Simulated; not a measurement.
## Run report: NbAs, band-structure calculation (part 1 of 2)

NbAs (I4₁md, 4 atoms in the cell), computed with DFT, LDA, PAW with the program's default frozen-core files, scalar-relativistic, no spin polarisation.

The structure derives from an entry of the Crystallography Open Database. It belongs to a series of runs on one base structure; here: PAW files in place of LAPW. Figures and captions count atoms from 1; the log counts them from 0 in places.

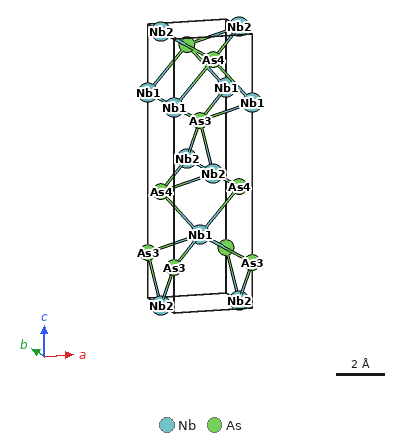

Fig. 1: The input geometry (ball-and-stick view of the cell 2 times as large as that of the calculation, set on its symmetry axes, seen slightly off an axis; atoms are numbered from 1 in the order of the input). An atom can appear more than once, as a periodic image. Near neighbours in the periodic cell (some may lie outside the picture): Nb has 6 As at 2.60 to 2.63 Å; As has 6 Nb at 2.60 to 2.63 Å.

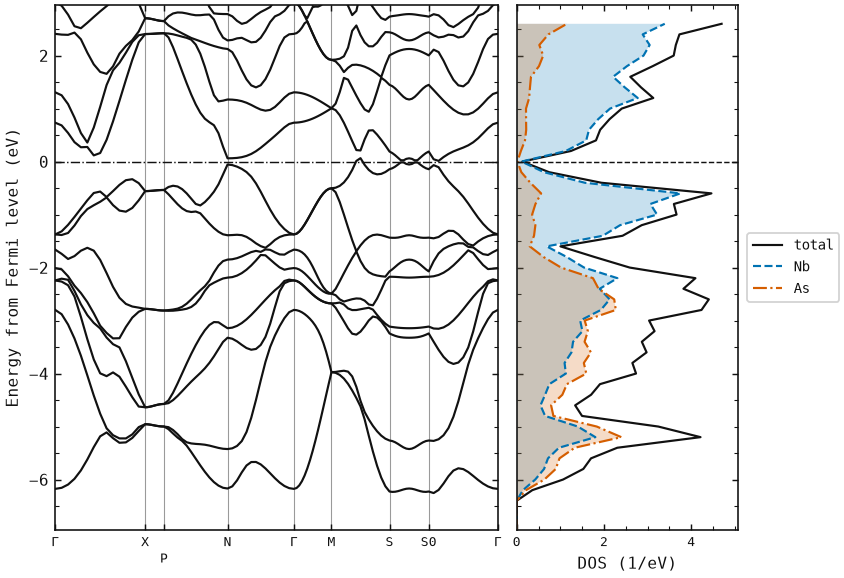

Fig. 2: Band structure along Γ–X–P–N–Γ–M–S–S0–Γ and density of states (projected on Löwdin-orthogonalised atomic shells), with energies from the Fermi level. Bands cross the Fermi level: a metal at this level of theory.

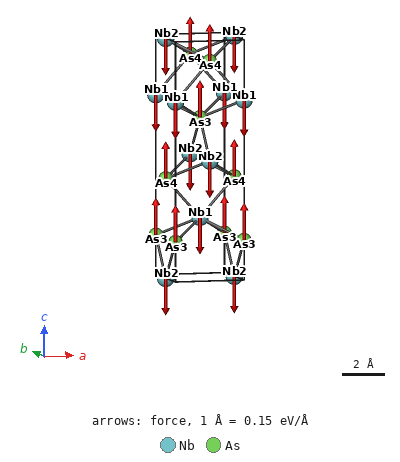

Fig. 3: Forces on the atoms as red arrows (ball-and-stick view of the cell 2 times as large as that of the calculation, set on its symmetry axes, seen slightly off an axis; atoms are numbered from 1 in the order of the input). The largest act on Nb1, Nb2 (0.27 eV/Å); As3, As4 (0.27 eV/Å). The geometry is not a stationary point of this energy.

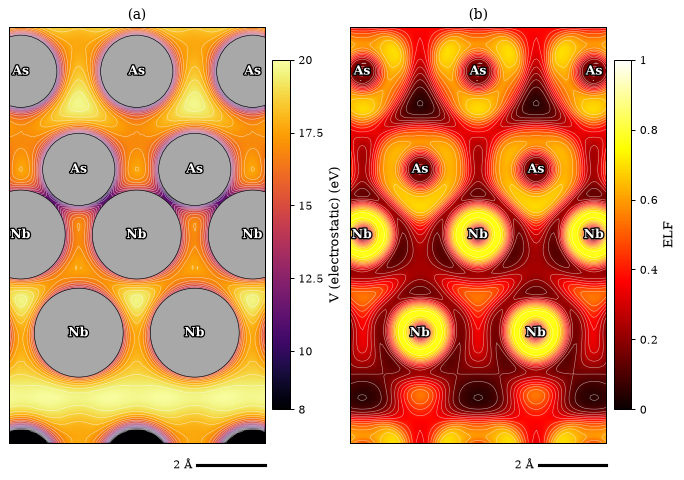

Fig. 4: (a) electrostatic potential (local pseudopotential plus Hartree) felt by an electron; (b) ELF on the (010) plane of the conventional cell. Grey discs, where drawn, cover atomic cores. Atoms in the plane: Nb and As. Nb–As (2.60 Å): the ELF is about 0.35 at the midpoint; no shared pair; the contact is polar. The ELF has a maximum of about 0.55 in the space between the atoms. The strong features right at Nb lie inside the PAW spheres (semicore, d or f shells) and say nothing about bonding. Outside the cores the potential energy rises away from the atoms and is highest about 2.1 Å from the nearest atoms; outside the discs it spans about 11 eV, and its zero is arbitrary. The plotted fields are those of the smooth pseudo-waves, so they aren't physical inside the PAW spheres.

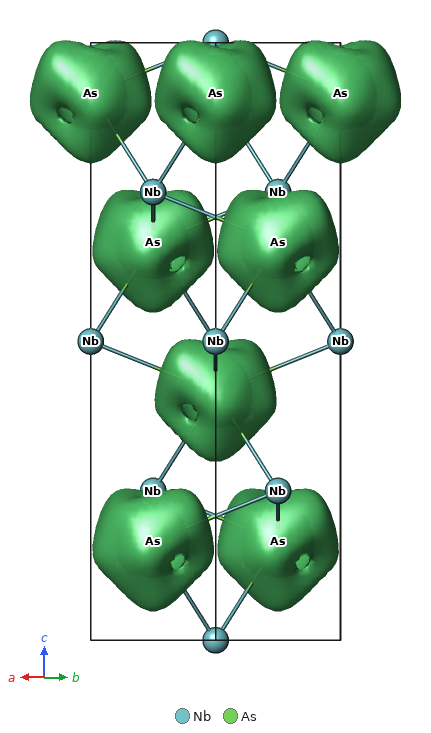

Fig. 5: Isosurface of the ELF at 0.6 (green), seen along [110]. Core shells and regions of very low density are left out. Sticks mark near contacts. The outline is the cell set on symmetry axes. Values along some short contacts: Nb–As (2.60 Å): the ELF is about 0.35 at the midpoint (a polar contact without a shared pair, in a metal).

The input and output of the run follow.

Input
```yaml
crystal:
  lattice:
    - [-1.72585, 1.72585, 5.84]
    - [1.72585, -1.72585, 5.84]
    - [1.72585, 1.72585, -5.84]
  atoms:
    - { symbol: Nb, position: [0.75, 0.75, 0.0] }
    - { symbol: Nb, position: [0.5, 0.0, 0.5] }
    - { symbol: As, position: [0.166, 0.166, 0.0] }
    - { symbol: As, position: [0.916, 0.416, 0.5] }
kpoints:
  mp_grid: { grid: [15, 15, 15] }
  band_path:
    path:
      - [0.0, 0.0, 0.0]
      - [0.0, 0.0, 0.5]
      - [0.25, 0.25, 0.25]
      - [0.0, 0.5, 0.0]
      - [0.0, 0.0, 0.0]
      - [0.5, 0.5, -0.5]
      - [0.2718333516, 0.7281666484, -0.2718333516]
      - [-0.2718333516, 0.2718333516, 0.2718333516]
      - [0.0, 0.0, 0.0]
    npoints: 14
scf:
  occupations: { method: fermi_dirac, width: 0.08 }
hamiltonian:
  xc: lda
  pseudopotentials: { kind: paw }
output:
  forces: true
  stress: true
  eigenvalues: true
  efg: { contact_densities: true }
  populations: true
  bader: true
  dos: { projected: true, de: 0.2, e_range: [-14, 8] }
  write_density: true
  write_potential: true
  elf: true
  volumetric_format: npy
```

Launch command:
```bash
dft run input.yaml --threads 1 --pin off --max-ram 4096MiB --backend cpu --events-out ev --progress --plain --runs-dir out
```

The program's output
```
basis.fft_grid_basis auto: the FFT boxes are laid along the combinations [[1, -1, 0], [0, 1, 0], [1, 0, 1]] of the cell's own vectors, 4.881, 6.330 and 3.452 Å long. The dense box has 36×45×24 points. Along the cell's own vectors, as sized, it would have 45×45×45, 2.34 times as many. Of the 8 symmetry operations that the crystal satisfies within crystal.symmetry.tolerance (time reversal apart; of a slab, those that keep its plane) the dense box along the cell's own vectors carries 8, and the one as laid loses 7 of those. basis.fft_grid_basis: typed keeps the cell's own vectors: state it where this run's energies or levels are differenced outside the engine with another run's, or held beside a run that keeps those vectors. Those combinations have planes normal to reciprocal vector 3, as the cell's own vectors have. Each planar average written beside output.write_density, output.write_potential has a row for each plane of the box: 24. The volumetric files lie along those combinations, not along the cell's own vectors: a cube or XSF file states them, and fields.json those of NumPy files.
Nb: output.efg is read without spin–orbit coupling, which moves field gradients at and beside such atoms by some per cent and up to a factor of two; PAW files take it under magnetization.noncollinear and magnetization.spin_orbit
Engine: dft, x86_64-unknown-linux-gnu
Pseudopotentials: kind: paw
Pseudopotential: Nb, paw, valence charge 13, recommended cutoff 420 eV (normal), Nb.paw
Pseudopotential: As, paw, valence charge 15, recommended cutoff 420 eV (normal), As.paw
Functional definition: SPW92
  exchange = slater_x
  correlation = pw_c
Crystal: 4 atoms, lattice volume = 69.579 Å³
Basis set: ecut = 420 eV, 1371 PW (Γ), FFT grids on a1−a2, a2, a1+a3
Bands: 34, of which v1, the nominal top of the filled ones, is band 28 counted from 1 (27 counted from 0)
Symmetry: 8 space group operations
Space group: I41md (ITA 109), of the structure as read, at distance tolerance 4.1e-5 Å
k-points: 288 of 3375 (time reversal used)
Non-local potential: Nb, projectors of the file, l = 0: 3, l = 1: 2, l = 2: 2, l = 3: 1
Non-local potential: As, projectors of the file, l = 0: 2, l = 1: 2, l = 2: 3, l = 3: 1
PAW form: soft (Blöchl's): semilocal exchange-correlation on the pseudo side does not see the compensation charge
PAW frozen core: Nb, regenerated for the run's functional, and the local potential with it (the file was generated under x = pbe(κ = 0.804, μ = 0.2195149727645171), c = pbe(β = 0.06672455060314922))
PAW frozen core: As, regenerated for the run's functional, and the local potential with it (the file was generated under x = pbe(κ = 0.804, μ = 0.2195149727645171), c = pbe(β = 0.06672455060314922))
PAW one-centre angular grid: Nb, 590 points (default); XC on 64 Gauss nodes
PAW one-centre angular grid: As, 590 points (default); XC on 64 Gauss nodes
Initial density: superposition of atomic densities (neutral atoms: chi_scale 0, normalization atom), corrected by the library's trained network
Initial wavefunctions: pseudopotential atomic-orbital guess
Functional: x = slater, c = lda
SCF iter   1: F=—  HF=-18435.597531 eV  |F-HF|=—  |Δ(HF+E_count)|=         —  Δρ=1.04e-2  dr2=5.38e-2  ethr=1.77e-3  ⟨swp⟩=5.5  Hψ=39103  notcnv=0
preconditioner: auto → Kerker (q_TF=auto, 2.631 Å⁻¹)  [metal: Δε(μ)=0.017 eV  Ē_g=6.957 eV  σ=0.080 eV  W_gap=0.05  n_scr=24 (ndim 8)  ℏωp=19.9 eV  f_vac=0.000  D(μ)=0.62/eV (n_scr^D=2)]
SCF iter   2: F=—  HF=-18435.587576 eV  |F-HF|=—  |Δ(HF+E_count)|=   9.96e-3  Δρ=5.82e-3  dr2=1.71e-2  ethr=9.60e-5  ⟨swp⟩=1.0  Hψ=12096  notcnv=0
SCF iter   3: F=—  HF=-18435.583433 eV  |F-HF|=—  |Δ(HF+E_count)|=   4.14e-3  Δρ=6.72e-4  dr2=2.98e-4  ethr=3.05e-5  ⟨swp⟩=2.0  Hψ=12488  notcnv=0
SCF iter   4: F=—  HF=-18435.583334 eV  |F-HF|=—  |Δ(HF+E_count)|=   9.92e-5  Δρ=1.27e-4  dr2=1.43e-5  ethr=5.33e-7  ⟨swp⟩=2.0  Hψ=17252  notcnv=0
SCF iter   5: F=—  HF=-18435.583307 eV  |F-HF|=—  |Δ(HF+E_count)|=   2.70e-5  Δρ=8.43e-5  dr2=5.82e-6  ethr=2.55e-8  ⟨swp⟩=2.0  Hψ=17014  notcnv=0
SCF iter   6: F=—  HF=-18435.583305 eV  |F-HF|=—  |Δ(HF+E_count)|=   1.42e-6  Δρ=2.99e-5  dr2=8.62e-7  ethr=1.04e-8  ⟨swp⟩=2.6  Hψ=17348  notcnv=0
SCF iter   7: F=-18435.583305 eV  HF=-18435.583305 eV  |F-HF|=1.65e-8  |Δ(HF+E_count)|=   2.96e-7  Δρ=6.09e-6  dr2=3.64e-8  ethr=1.79e-10  ⟨swp⟩=6.3  Hψ=62958  notcnv=0
SCF 1 converged in 7 iterations: F = -18435.583305 eV  dr2 = 3.64e-8
  greatest PAW one-centre occupation: 0.999 electrons in one spin orbital (limit 2), on the As atom at site 2 (counted from 0), in its partial waves of l = 2
NSCF: frozen V_eff on 113 k-points
SCF converged after 7 iterations
Free energy (F): -18435.583305 eV
Harris-Foulkes:  -18435.583305 eV  (|F-HF|=1.65e-8)
Internal energy: -18435.568263 eV  (E = F + TS)
E sigma→0 (E₀):  -18435.575784 eV
Entropy (-TS):   -0.015042 eV (-3.760 meV/atom)
Fermi energy:    15.990987 eV
--- Per-component energies (eV) ---
  E_band       = -501.042848
  E_kinetic    = 1000.449918
  E_local      = -4359.871612  (includes V_loc(G=0)·N_el)
  E_nonlocal   = -1081.109395
  E_hartree    = 2148.825721
  E_xc         = -509.357144
  E_vxc        = -587.908553  (∫ρ·V_xc dr)
  E_paw        = -9439.255710  (= ΣΔE_a)
  E_vpaw       = 229.742900  (= ΣTr[D̂ρ^β])
  E_aug_tail   = 0.000027  (compensation charges beyond the density's cutoff)
  E_ewald      = -6200.251917
  E_core_change = 5.001849  (= ΣΔE_core)
  E_smearing   = -0.015042  (= −TS)
  E_closure    = 0.000000  (closes the sum)
  Σ components = -18435.583305   (vs F -18435.583305, Δ=0.00e0)
--- Forces (eV/Å), atoms counted from 1 ---
  atom   1  Nb    -0.00000000    -0.00000000    -0.27206359
  atom   2  Nb     0.00000000    -0.00000000    -0.27206359
  atom   3  As    -0.00000000     0.00000000     0.27205470
  atom   4  As     0.00000000     0.00000000     0.27205470
  max |Σ_I F_I| component: 1.78e-5 eV/Å
--- Stress (GPa, compression-positive) ---
       -6.048779       0.000000      -0.000000
        0.000000      -6.048779      -0.000000
       -0.000000      -0.000000      -4.525315
  P = ⅓ Tr σ = -5.5410 GPa (-55.410 kbar)
--- PAW observables at the nuclei: V_zz in 10²¹ V/m², potentials from the cell's mean, atoms counted from 1 ---
  atom   1  Nb V_zz =    +2.113008   η = 0.4568   by run symmetry: allowed
            electrostatic potential = -6142.091792 V   contact ρ = 538562.409809 e/Å³
  atom   2  Nb V_zz =    +2.113008   η = 0.4568   by run symmetry: allowed
            electrostatic potential = -6142.091792 V   contact ρ = 538562.409809 e/Å³
  atom   3  As V_zz =    +2.439633   η = 0.6538   by run symmetry: allowed
            electrostatic potential = -4522.662588 V   contact ρ = 234341.516631 e/Å³
  atom   4  As V_zz =    +2.439633   η = 0.6538   by run symmetry: allowed
            electrostatic potential = -4522.662588 V   contact ρ = 234341.516631 e/Å³
--- Band table (eV; the first three rows and the last of 288) ---
```

Run time: the run behind this (4 atoms in its input) took 2.5 min of wall time on one thread of Intel Xeon Platinum 8259CL (Skylake/Cascade Lake), with a peak memory of 0.8 GiB. The host was shared, and the program was a development build.
